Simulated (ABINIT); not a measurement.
## Single-point calculation, with input and output: Ta

System: Ta (Im-3m, 1 atom in the cell).
Method: Kohn-Sham DFT of a periodic cell, r2SCAN, unnamed-code PAW PBE default generated set, frozen core, no spin polarisation (ABINIT 10.8.3).

The structure derives from an entry of the Crystallography Open Database.

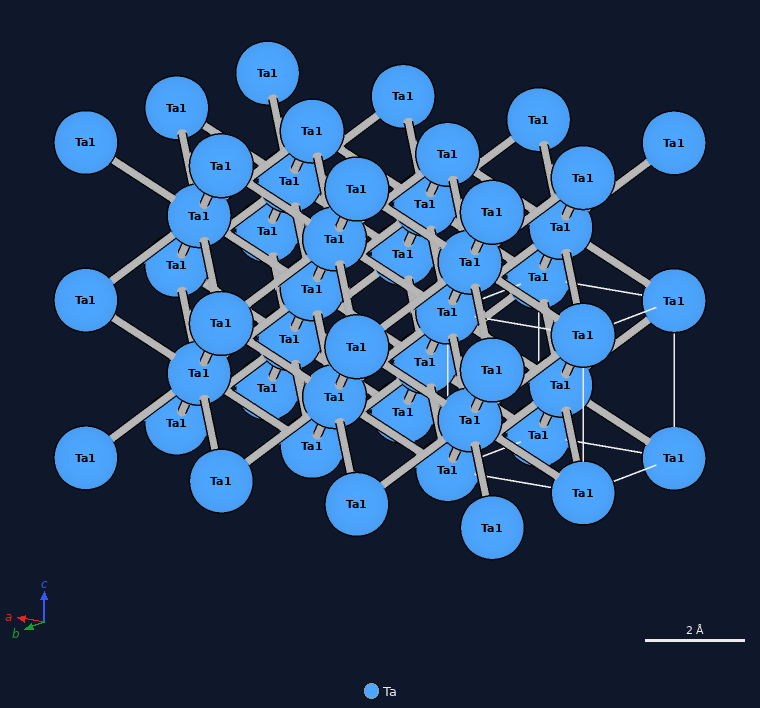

**Figure 1.** The structure (ball-and-stick view of the cell 2 times as large as that of the calculation, set on its symmetry axes, repeated 3 × 2 × 2, seen at an oblique angle; atoms are numbered from 1 in the order of the input). An atom can appear more than once, as a periodic image. Near neighbours in the periodic cell (some may lie outside the picture): Ta has 8 Ta at 2.86 Å.

Summary

- outcome: converged
- space group (tolerance 0.01 Å): Im-3m (229)
- electrons treated: 13
- free energy: −452.7617 eV
- Fermi energy: 9.852 eV
- gap on the k-point mesh: none (metallic)
- pressure: −0.20 GPa
- largest force (length of the vector): under 0.001 eV/Å
- hardware: 4 threads of Arm Neoverse V2, 24 GiB of memory available, shared host
- wall time: 27 s (CPU time 1.8 min)
- peak memory: 0.8 GiB

Notes

Spin–orbit coupling is left out, which matters for Ta.

Input
```
# Pseudopotentials
pp_dirpath "./"
pseudos "Ta.GGA_PBE-dft.xml"

# Structure
acell 3*1.0
rprim
    -3.1204669551     3.1204669551     3.1204669551
     3.1204669551    -3.1204669551     3.1204669551
     3.1204669551     3.1204669551    -3.1204669551
ntypat 1
znucl 73
natom 1
typat 1
xred
     0.0000000000     0.0000000000     0.0000000000

# Plane-wave basis
ecut 18.0
pawecutdg 36.0

# k points
kptopt 1
ngkpt 11 11 11
nshiftk 1
shiftk 0.0 0.0 0.0

# Exchange and correlation
ixc -497498
usekden 1
pawxcdev 0

# Bands and occupations
nband 11
occopt 3
tsmear 0.00183747

# SCF cycle
nstep 100
tolvrs 1.0e-7

# Output
iomode 3
prtwf 0
prtden 0
prteig 0
prtebands 0
```

Launched with:
```bash
mpirun --bind-to none -np 4 abinit run.abi > log 2>&1
```

Log
```
.Version 10.8.3 of ABINIT
 Symmetries : space group Im -3 m (#229); Bravais cI (body-center cubic)
================================================================================
 Values of the parameters that define the memory need of the present run
     intxc =       0    ionmov =       0      iscf =      17    lmnmax =      26
     lnmax =       8     mgfft =      24  mpssoang =       4    mqgrid =    3001
     natom =       1  nloc_mem =       2    nspden =       1   nspinor =       1
    nsppol =       1      nsym =      48    n1xccc =       1    ntypat =       1
    occopt =       3   xclevel =       2
       mpw =         453          nfft =       13824          nkpt =          56
 PAW method is used; the additional fine FFT grid is defined by:
   mgfftf=        30    nfftf =     27000
================================================================================
================================================================================

--------------------------------------------------------------------------------
------------- Echo of variables that govern the present computation ------------
--------------------------------------------------------------------------------
 -outvars: echo values of preprocessed input variables --------
            acell      1.0000000000E+00  1.0000000000E+00  1.0000000000E+00 Bohr
              amu      1.80947900E+02
             ecut      1.80000000E+01 Hartree
                       outvar_i_n : Printing only first  50 k-points.
              ixc     -497498
                       outvar_i_n : Printing only first  50 k-points.
         kptrlatt       11    0    0      0   11    0      0    0   11
          kptrlen      5.94528804E+01
            natom           1
            nband          11
            ngfft          24      24      24
          ngfftdg          30      30      30
             nkpt          56
            nstep         100
             nsym          48
           ntypat           1
                       prtocc : prtvol=0, do not print more k-points.
           occopt           3
        pawecutdg      3.60000000E+01 Hartree
         pawxcdev           0
           prtden           0
        prtebands           0
           prteig           0
          prtkden           1
            prtwf           0
            rprim     -3.1204669551E+00  3.1204669551E+00  3.1204669551E+00
                       3.1204669551E+00 -3.1204669551E+00  3.1204669551E+00
                       3.1204669551E+00  3.1204669551E+00 -3.1204669551E+00
          spgroup         229
           tolvrs      1.00000000E-07
           tsmear      1.83747000E-03 Hartree
            typat      1
          usekden           1
           useylm           1
                       outvars : Printing only first  50 k-points.
            znucl       73.00000

================================================================================

 chkinp: Checking input parameters for consistency.

================================================================================
== DATASET  1 ==================================================================

--- !DatasetInfo
iteration_state: {dtset: 1, }
dimensions: {natom: 1, nkpt: 56, mband: 11, nsppol: 1, nspinor: 1, nspden: 1, mpw: 453, }
cutoff_energies: {ecut:  18.0, pawecutdg:  36.0, }
electrons: {nelect:   1.30000000E+01, charge:   0.00000000E+00, occopt:   3.00000000E+00, tsmear:   1.83747000E-03, }
meta: {optdriver: 0, ionmov: 0, optcell: 0, iscf: 17, paral_kgb: 0, }
...

 Real(R)+Recip(G) space primitive vectors, cartesian coordinates (Bohr,Bohr^-1):
 R(1)= -3.1204670  3.1204670  3.1204670  G(1)=  0.0000000  0.1602324  0.1602324
 R(2)=  3.1204670 -3.1204670  3.1204670  G(2)=  0.1602324  0.0000000  0.1602324
 R(3)=  3.1204670  3.1204670 -3.1204670  G(3)=  0.1602324  0.1602324  0.0000000
 Unit cell volume ucvol=  1.2153987E+02 bohr^3
 Angles (23,13,12)=  1.09471221E+02  1.09471221E+02  1.09471221E+02 degrees

 Coarse grid specifications (used for wave-functions):

 getcut: wavevector=  0.0000  0.0000  0.0000  ngfft=  24  24  24
         ecut(hartree)=     18.000   => boxcut(ratio)=   2.32504

 getcut : COMMENT -
  Note that boxcut > 2.2 ; recall that boxcut=Gcut(box)/Gcut(sphere) = 2
  is sufficient for exact treatment of convolution.
  Such a large boxcut is a waste : you could raise ecut
  e.g. ecut=   24.326062 Hartrees makes boxcut=2

 Fine grid specifications (used for densities):

 getcut: wavevector=  0.0000  0.0000  0.0000  ngfft=  30  30  30
         ecut(hartree)=     36.000   => boxcut(ratio)=   2.05506

--- Pseudopotential description ------------------------------------------------
- pspini: atom type   1  psp file is ./Ta.GGA_PBE-dft.xml
 Pseudopotential format is: paw10
 basis_size (lnmax)=  8 (lmn_size= 26), orbitals=   0   0   0   1   1   2   2   3
 Spheres core radius: rc_sph= 2.63805767
 Shapefunction is NUMERIC type: directly read from atomic data file
 Radius for shape functions =  2.63805767
 Compensation charge density is not taken into account in XC energy/potential

   4.98926830E+02                                ecore*ucvol(ha*bohr**3)
--------------------------------------------------------------------------------

================================================================================

--- !BeginCycle
iteration_state: {dtset: 1, }
solver: {iscf: 17, nstep: 100, nline: 4, wfoptalg: 10, }
tolerances: {tolvrs: 1.00E-07, }
...

     iter   Etot(hartree)      deltaE(h)  residm     nres2
 ETOT  1  -16.349330034318    -1.635E+01 2.498E+00 9.804E-01
 ETOT  2  -16.637685428491    -2.884E-01 3.566E-02 3.201E-01
 ETOT  3  -16.638391014485    -7.056E-04 1.723E-02 9.144E-02
 ETOT  4  -16.638685422368    -2.944E-04 1.627E-03 1.077E-03
 ETOT  5  -16.638686008551    -5.862E-07 7.878E-04 1.555E-04
 ETOT  6  -16.638686364128    -3.556E-07 9.613E-04 2.540E-06
 ETOT  7  -16.638686371865    -7.737E-09 2.518E-04 1.046E-07
 ETOT  8  -16.638686372762    -8.963E-10 4.569E-04 3.968E-08

 At SCF step    8       nres2   =  3.97E-08 < tolvrs=  1.00E-07 =>converged.

Result for kinetic energy density :

--------------------------------------------------------------------------------
 Total kinetic energy density [Ha/Bohr^3]
)     Maximum=    2.0643E+00  at reduced coord.    0.0000    0.0000    0.0000
)     Minimum=    9.4548E-03  at reduced coord.    0.7333    0.5000    0.2333
   Integrated=    1.3496E+01
--------------------------------------------------------------------------------

 Cartesian components of stress tensor (hartree/bohr^3)
  sigma(1 1)=  6.70748774E-06  sigma(3 2)=  0.00000000E+00
  sigma(2 2)=  6.70748774E-06  sigma(3 1)=  0.00000000E+00
  sigma(3 3)=  6.70748774E-06  sigma(2 1)=  0.00000000E+00

--- !ResultsGS
iteration_state: {dtset: 1, }
comment   : Summary of ground state results
lattice_vectors:
- [ -3.1204670,   3.1204670,   3.1204670, ]
- [  3.1204670,  -3.1204670,   3.1204670, ]
- [  3.1204670,   3.1204670,  -3.1204670, ]
lattice_lengths: [   5.40481,    5.40481,    5.40481, ]
lattice_angles: [109.471, 109.471, 109.471, ] # degrees, (23, 13, 12)
lattice_volume:   1.2153987E+02
convergence: {deltae: -8.963E-10, res2:  3.968E-08, residm:  4.569E-04, diffor: null, }
etotal    :  -1.66386864E+01
entropy   :   0.00000000E+00
fermie    :   3.62058628E-01
cartesian_stress_tensor: # hartree/bohr^3
- [  6.70748774E-06,   0.00000000E+00,   0.00000000E+00, ]
- [  0.00000000E+00,   6.70748774E-06,   0.00000000E+00, ]
- [  0.00000000E+00,   0.00000000E+00,   6.70748774E-06, ]
pressure_GPa:  -1.9734E-01
xred      :
- [  0.0000E+00,   0.0000E+00,   0.0000E+00, Ta]
cartesian_forces: # hartree/bohr
- [ -0.00000000E+00,  -0.00000000E+00,  -0.00000000E+00, ]
force_length_stats: {min:   0.00000000E+00, max:   0.00000000E+00, mean:   0.00000000E+00, }
...

 Integrated electronic density in atomic spheres:
 ------------------------------------------------
 Atom  Sphere_radius  Integrated_density
    1        2.63806         11.32029605

================================================================================

 ----iterations are completed or convergence reached----

 Mean square residual over all n,k,spin=   10.076E-07; max=  45.685E-05
 reduced coordinates (array xred) for    1 atoms
       0.000000000000      0.000000000000      0.000000000000
 rms dE/dt=  0.0000E+00; max dE/dt=  0.0000E+00; dE/dt below (all hartree)
    1       0.000000000000      0.000000000000      0.000000000000

 cartesian coordinates (angstrom) at end:
    1      0.00000000000000     0.00000000000000     0.00000000000000

 cartesian forces (hartree/bohr) at end:
    1     -0.00000000000000    -0.00000000000000    -0.00000000000000
 frms,max,avg= 0.0000000E+00 0.0000000E+00   0.000E+00  0.000E+00  0.000E+00 h/b

 cartesian forces (eV/Angstrom) at end:
    1     -0.00000000000000    -0.00000000000000    -0.00000000000000
 frms,max,avg= 0.0000000E+00 0.0000000E+00   0.000E+00  0.000E+00  0.000E+00 e/A
 length scales=  1.000000000000  1.000000000000  1.000000000000 bohr
              =  0.529177210544  0.529177210544  0.529177210544 angstroms
 Fermi (or HOMO) energy (hartree) =   0.36206   Average Vxc (hartree)=  -0.50841
 Eigenvalues (hartree) for nkpt=  56  k points:
 kpt#   1, nband= 11, wtk=  0.00075, kpt=  0.0000  0.0000  0.0000 (reduced coord)
  -2.17127   -0.89372   -0.89372   -0.89372    0.05823    0.39407    0.39407    0.39407
   0.52199    0.52199    0.92479
      occupation numbers for kpt#   1
   2.00000    2.00000    2.00000    2.00000    2.00000    0.00000    0.00000    0.00000
   0.00000    0.00000    0.00000
 prteigrs : prtvol=0 or 1, do not print more k-points.

--- !EnergyTerms
iteration_state     : {dtset: 1, }
comment             : Components of total free energy in Hartree
kinetic             :  1.34955691018699E+01
hartree             :  7.00094611860562E+00
xc                  : -7.51392379133508E+00
Ewald energy        : -4.92739117107161E+01
psp_core            :  4.10504671861158E+00
local_psp           : -2.42453211615507E+01
PAW spherical_terms :  3.97932066648229E+01
internal            : -1.66383880596918E+01
'-kT*entropy'       : -3.64087970175154E-04
total_energy        : -1.66387521476620E+01
total_energy_eV     : -4.52763511341177E+02
...

--- !EnergyTermsDC
iteration_state     : {dtset: 1, }
comment             : '"Double-counting" decomposition of free energy'
band_energy         : -8.40183636460944E+00
Ewald energy        : -4.92739117107161E+01
psp_core            :  4.10504671861158E+00
xc_dc               : -6.76394436667693E+00
PAW spherical_terms :  4.36963234385994E+01
internal            : -1.66383222847915E+01
'-kT*entropy'       : -3.64087970175154E-04
total_energy_dc     : -1.66386863727616E+01
total_energy_dc_eV  : -4.52761721514957E+02
...

--- !EnergyTermsWithPAWCore
iteration_state     : {dtset: 1, }
comment             : 'Components of total free energy, including PAW core contributions'
Total energy        : -1.42778742053001E+04
Total energy DC     : -1.42778741395252E+04
Total energy (eV)   : -3.88520749771950E+05
Total energy DC (eV): -3.88520747982124E+05
...

 Cartesian components of stress tensor (hartree/bohr^3)
  sigma(1 1)=  6.70748774E-06  sigma(3 2)=  0.00000000E+00
  sigma(2 2)=  6.70748774E-06  sigma(3 1)=  0.00000000E+00
  sigma(3 3)=  6.70748774E-06  sigma(2 1)=  0.00000000E+00

-Cartesian components of stress tensor (GPa)         [Pressure= -1.9734E-01 GPa]
- sigma(1 1)=  1.97341103E-01  sigma(3 2)=  0.00000000E+00
- sigma(2 2)=  1.97341103E-01  sigma(3 1)=  0.00000000E+00
- sigma(3 3)=  1.97341103E-01  sigma(2 1)=  0.00000000E+00

== END DATASET(S) ==============================================================
================================================================================

 -outvars: echo values of variables after computation  --------
            acell      1.0000000000E+00  1.0000000000E+00  1.0000000000E+00 Bohr
           etotal     -1.6638686373E+01
            fcart     -0.0000000000E+00 -0.0000000000E+00 -0.0000000000E+00
            rprim     -3.1204669551E+00  3.1204669551E+00  3.1204669551E+00
                       3.1204669551E+00 -3.1204669551E+00  3.1204669551E+00
                       3.1204669551E+00  3.1204669551E+00 -3.1204669551E+00
           strten      6.7074877445E-06  6.7074877445E-06  6.7074877445E-06
                       0.0000000000E+00  0.0000000000E+00  0.0000000000E+00
 Calculation completed.
```
